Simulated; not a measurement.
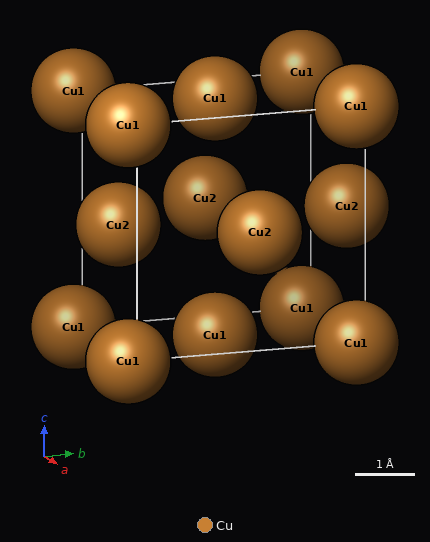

Figure 1. The structure (spheres-only view of the cell 2 times as large as that of the calculation, set on its symmetry axes, seen slightly off an axis; atoms are numbered from 1 in the order of the input). An atom can appear more than once, as a periodic image.

**Cu: a changed input and its effect**

System: Cu (Cmcm, 2 atoms in the cell).
Method of the first run: DFT PBE, scalar-relativistic, plane waves, PAW, PAW set soft_1, no spin polarisation.

The structure derives from a Materials Project entry. Text and figures count atoms from 1; the logs count them from 0 in places.

**The input, the first run**
```yaml
crystal:
  lattice:
    - [-1.4732621048, 1.4732621048, 1.3819816208]
    - [1.4732621048, -1.4732621048, 1.3819816208]
    - [2.9465242096, 2.9465242096, 0.0]
  atoms:
    - { symbol: Cu, position: [-0.0383967946, 0.0383967946, 0.0] }
    - { symbol: Cu, position: [0.5383967946, 0.4616032054, 0.5] }
basis:
  ecutwfc: 520.0
kpoints:
  mp_grid: { grid: [20, 20, 12] }
hamiltonian:
  xc: pbe
  pseudopotentials: { kind: paw, paw: { folder: soft_1 } }
scf:
  occupations: { method: gaussian, width: 0.15 }
output:
  forces: true
  stress: true
  eigenvalues: true
```

Launched with:
```bash
dft run input.yaml --threads 2 --pin off --max-ram 4096MiB --backend cpu --events-out ev --progress --plain --runs-dir out
```

Hardware: 2 threads of Arm Neoverse N1, 98 GiB of memory available, shared host.

**Output, shortened to warnings, some set-up lines, iterations and results (the first run)**
```
Basis set: ecut = 520 eV, 629 PW (Γ), exchange–correlation on 40×40×64 points (8 copies of the dense FFT grid, shifted against one another)
Symmetry: 8 space group operations
k-points: 777 of 4800
Initial density: superposition of atomic densities (chi_scale 0.1, normalization cell)
[...]
SCF iter   1: F=—  HF=-13252.123293 eV  |F-HF|=—  |Δ(HF+E_count)|=         —  Δρ=2.63e-1  dr2=9.98e0  ethr=3.10e-3  ⟨swp⟩=4.2  Hψ=63115  notcnv=0
SCF iter   2: F=—  HF=-13250.756031 eV  |F-HF|=—  |Δ(HF+E_count)|=    1.37e0  Δρ=1.18e-1  dr2=2.27e0  ethr=3.10e-3  ⟨swp⟩=2.0  Hψ=34806  notcnv=0  defer=99
SCF iter   3: F=—  HF=-13250.365795 eV  |F-HF|=—  |Δ(HF+E_count)|=   3.90e-1  Δρ=4.15e-2  dr2=2.82e-1  ethr=3.10e-3  ⟨swp⟩=2.1  Hψ=25639  notcnv=0  defer=99
SCF iter   4: F=—  HF=-13250.310861 eV  |F-HF|=—  |Δ(HF+E_count)|=   5.49e-2  Δρ=3.33e-3  dr2=1.23e-3  ethr=7.41e-4  ⟨swp⟩=2.0  Hψ=27176  notcnv=0  defer=99
SCF iter   5: F=—  HF=-13250.314373 eV  |F-HF|=—  |Δ(HF+E_count)|=   3.51e-3  Δρ=8.10e-4  dr2=8.68e-5  ethr=3.23e-6  ⟨swp⟩=2.2  Hψ=34051  notcnv=0  defer=101
SCF iter   6: F=—  HF=-13250.314352 eV  |F-HF|=—  |Δ(HF+E_count)|=   2.10e-5  Δρ=3.86e-5  dr2=1.18e-7  ethr=2.28e-7  ⟨swp⟩=2.0  Hψ=25425  notcnv=0  defer=101
SCF iter   7: F=-13250.314353 eV  HF=-13250.314353 eV  |F-HF|=8.08e-10  |Δ(HF+E_count)|=   2.05e-7  Δρ=4.44e-6  dr2=1.14e-9  ethr=2.63e-10  ⟨swp⟩=5.6  Hψ=79551  notcnv=0
SCF 1 converged in 7 iterations: F = -13250.314353 eV  dr2 = 1.14e-9
SCF converged after 7 iterations
Free energy (F): -13250.314353 eV
Harris-Foulkes:  -13250.314353 eV  (|F-HF|=8.08e-10)
Internal energy: -13250.306014 eV  (E = F + TS)
E sigma→0 (E₀):  -13250.310183 eV
Entropy (-TS):   -0.008339 eV (-4.169 meV/atom)
Fermi energy:    16.012450 eV
--- Per-component energies (eV) ---
  E_band       = -745.680083
  E_kinetic    = 522.386440
  E_local      = -9070.343739  (includes V_loc(G=0)·N_el)
  E_nonlocal   = 1782.829112
  E_hartree    = 3841.940491
  E_xc         = -137.603472
  E_vxc        = -177.665849  (∫ρ·V_xc dr)
  E_paw        = -3632.033563  (= ΣΔE_a)
  E_vpaw       = -1486.769666  (= ΣTr[D̂ρ^β])
  E_aug_tail   = 0.000734  (compensation charges beyond the density's cutoff)
  E_ewald      = -6557.482018
  E_smearing   = -0.008339  (= −TS)
  E_closure    = 0.000000  (closes the sum)
  Σ components = -13250.314353   (vs F -13250.314353, Δ=0.00e0)
--- Forces (eV/Å), atoms counted from 1 ---
  atom   1  Cu     0.03095447    -0.03095447     0.00000000
  atom   2  Cu    -0.03095447     0.03095447     0.00000000
  max |Σ_I F_I| component: 0.00e0 eV/Å
--- Stress (GPa, compression-positive) ---
        0.574000      -1.096083       0.000000
       -1.096083       0.574000       0.000000
        0.000000       0.000000      -1.111110
  P = ⅓ Tr σ = 0.0123 GPa (0.123 kbar)
```

For the second run the input was changed thus:
```diff
+  max_iter: 75
+magnetization:
+  spin_polarized: true
+  initial_magnetization: 7
```

What does this change do to the results?

The energy is the same within 0.01 meV per atom. With spin allowed, the absolute moment of the cell comes to 0.00 μB. The SCF takes 14 iterations against 7. On the same kind of shared host the second run took about 4.2 times as long.

**Output, shortened to warnings, some set-up lines, iterations and results (the second run)**
```
WARN: the starting moments were not kept: the SCF closed with an absolute magnetisation of 6.9e-7 μB, where they sum to 7 μB in size (2 sites). That is at most 0.1 of that sum. Measured as dr2_m measures the in/out step, that magnetisation stands 7.0e-14 eV from none, at or under the dr2_threshold of 1.0e-7 eV: it is no larger than a step whose dr2_m would equal this threshold. The system may …
Basis set: ecut = 520 eV, 629 PW (Γ), exchange–correlation on 40×40×64 points (8 copies of the dense FFT grid, shifted against one another)
Symmetry: 8 space group operations
k-points: 777 of 4800
Initial density: superposition of atomic densities (chi_scale 0.1, normalization cell)
[...]
SCF iter   1: F=—  HF=-13232.098939 eV  |F-HF|=—  |Δ(HF+E_count)|=         —  Δρ=4.17e-1 (↑4.17e-1 ↓1.89e-1)  dr2=5.27e1  dr2_m=2.92e0  M=7.000 μB ∫|m|=7.000 μB  β_m=1.00  …
SCF iter   2: F=—  HF=-13247.524392 eV  |F-HF|=—  |Δ(HF+E_count)|=         —  Δρ=4.52e-1 (↑2.88e-1 ↓4.52e-1)  dr2=3.15e0  dr2_m=2.98e1  M=0.567 μB ∫|m|=0.581 μB  β_m=0.30  …
SCF iter   3: F=—  HF=-13248.047758 eV  |F-HF|=—  |Δ(HF+E_count)|=   5.23e-1  Δρ=2.90e-1 (↑2.90e-1 ↓1.91e-1)  dr2=2.06e0  dr2_m=1.26e1  M=0.736 μB ∫|m|=0.837 μB  β_m=0.30  …
SCF iter   4: F=—  HF=-13248.819307 eV  |F-HF|=—  |Δ(HF+E_count)|=   7.72e-1  Δρ=1.98e-1 (↑1.98e-1 ↓1.90e-1)  dr2=1.11e-1  dr2_m=8.28e0  M=0.432 μB ∫|m|=0.537 μB  β_m=0.30  …
SCF iter   5: F=—  HF=-13249.498022 eV  |F-HF|=—  |Δ(HF+E_count)|=   6.79e-1  Δρ=1.55e-1 (↑1.42e-1 ↓1.55e-1)  dr2=1.73e-2  dr2_m=4.86e0  M=0.292 μB ∫|m|=0.392 μB  β_m=0.30  …
[... 5 lines ...]
SCF iter  11: F=—  HF=-13250.314348 eV  |F-HF|=—  |Δ(HF+E_count)|=   1.61e-4  Δρ=1.37e-4 (↑8.90e-5 ↓1.37e-4)  dr2=6.76e-7  dr2_m=2.63e-6  M=-0.001 μB ∫|m|=0.002 μB  β_m=0.93  …
SCF iter  12: F=—  HF=-13250.314352 eV  |F-HF|=—  |Δ(HF+E_count)|=   4.85e-6  Δρ=2.70e-5 (↑2.70e-5 ↓2.23e-5)  dr2=3.47e-9  dr2_m=1.33e-7  M=-0.000 μB ∫|m|=0.000 μB  β_m=0.97  …
SCF iter  13: F=—  HF=-13250.314353 eV  |F-HF|=—  |Δ(HF+E_count)|=   1.41e-7  Δρ=1.54e-6 (↑1.42e-6 ↓1.54e-6)  dr2=1.28e-10  dr2_m=4.00e-10  M=-0.000 μB ∫|m|=0.000 μB  …
SCF iter  14: F=-13250.314353 eV  HF=-13250.314353 eV  |F-HF|=0.00e0  |Δ(HF+E_count)|=   1.33e-9  Δρ=1.93e-7 (↑1.93e-7 ↓1.03e-7)  dr2=3.73e-12  dr2_m=2.78e-12  M=-0.000 μB …
SCF 1 converged in 14 iterations: F = -13250.314353 eV  dr2 = 3.73e-12
WARN: the starting moments were not kept: the SCF closed with an absolute magnetisation of 6.9e-7 μB, where they sum to 7 μB in size (2 sites). That is at most 0.1 of that sum. Measured as dr2_m measures the in/out step, that magnetisation stands 7.0e-14 eV from none, at or under the dr2_threshold …
SCF converged after 14 iterations
Magnetization: -0.0000 μB (19.0000 up, 19.0000 down)
Absolute magnetization: 0.0000 μB (∫|ρ↑−ρ↓|, with the PAW one-centre terms)
Spin contamination: 0.0000 ħ² per cell (⟨S²⟩ above its minimum at these occupations)
Per-site moments (μB) at R_I (Å): [(-9.372585454516928e-8, 1.031322239346254), (-9.372585464045184e-8, 1.031322239346254)]
Free energy (F): -13250.314353 eV
Harris-Foulkes:  -13250.314353 eV  (|F-HF|=0.00e0)
Internal energy: -13250.306014 eV  (E = F + TS)
E sigma→0 (E₀):  -13250.310183 eV
Entropy (-TS):   -0.008339 eV (-4.169 meV/atom)
Fermi energy:    16.012472 eV
--- Per-component energies (eV) ---
  E_band       = -745.678857
  E_kinetic    = 522.386590
  E_local      = -9070.338067  (includes V_loc(G=0)·N_el)
  E_nonlocal   = 1782.827823
  E_hartree    = 3841.935812
  E_xc         = -137.603645
  E_vxc        = -177.666078  (∫ρ·V_xc dr)
  E_paw        = -3632.033243  (= ΣΔE_a)
  E_vpaw       = -1486.761328  (= ΣTr[D̂ρ^β])
[...]
```

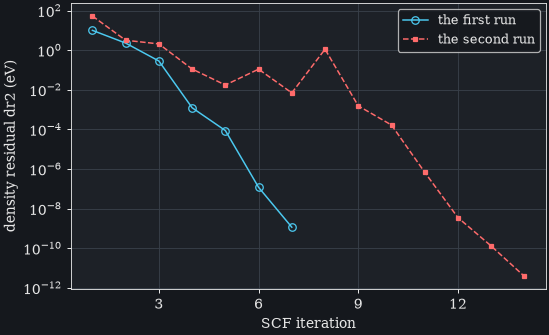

Figure 2. Convergence of the two runs: density residual dr2 against the SCF iteration. The first run takes 7 iterations in all, and the second run takes 14.

**The two runs side by side**

```tsv
quantity	the first run	the second run
outcome	converged	converged
free energy per atom (eV)	−6625.1572	−6625.1572
energy per atom, smearing taken to zero (eV)	−6625.1551	−6625.1551
gap on the mesh (eV)	0.00	0.00
pressure (GPa)	0.01	0.01
largest force (eV/Å)	0.044	0.044
SCF iterations	7	14
irreducible k-points	777	777
plane waves at Γ	629	629
net moment of the cell (μB)	–	0.00
absolute moment of the cell (μB)	–	0.00
wall time (shared host)	26 s	1.8 min
```

For the second run: A setting was made wrong on purpose: a spin that needn't suit the system (`magnetization`). It hardly changed the energy here: the run converged to that of the sound run within 1 meV per atom. Warnings: starting moments were lost or changed.
